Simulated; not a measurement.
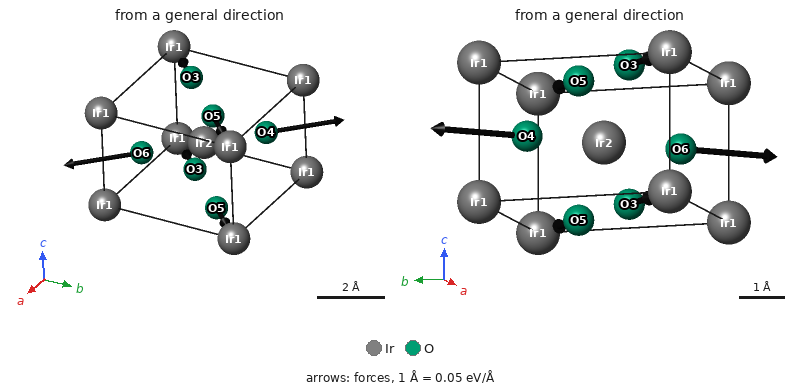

Shown here is a spheres-only view of the crystal, taken from two general directions. Atoms at the boundary of the simulation cell (the box) are drawn once for each face, edge or corner they touch. The arrows are the computed forces on the atoms.

System: IrO₂. Setup: unnamed code, DFT PBE, spin-orbit coupling, plane waves, PAW; a kinetic-energy cutoff of 420 eV, k-point mesh 6×6×10, Gaussian smearing of 0.05 eV, spinor wavefunctions.

### Is the structure at rest?

No. The atoms still feel forces of up to about 0.11 eV/Å, above a usual threshold of 0.01 to 0.03 eV/Å.

### Which atom is pushed hardest?

O4 and O6, about 0.11 eV/Å.

The structure was taken from a structure as deposited in the Crystallography Open Database. The cell was then strained or its atoms displaced on purpose. It was run through an electronic-structure code as a DFT input.

Run time: the PBE single point with spin-orbit coupling behind this (6 atoms in its input) took 43 s of wall time on 4 threads of Arm Neoverse V2, with a peak memory of 1 GiB. The host was shared, so the time is rough. The program was a development build.
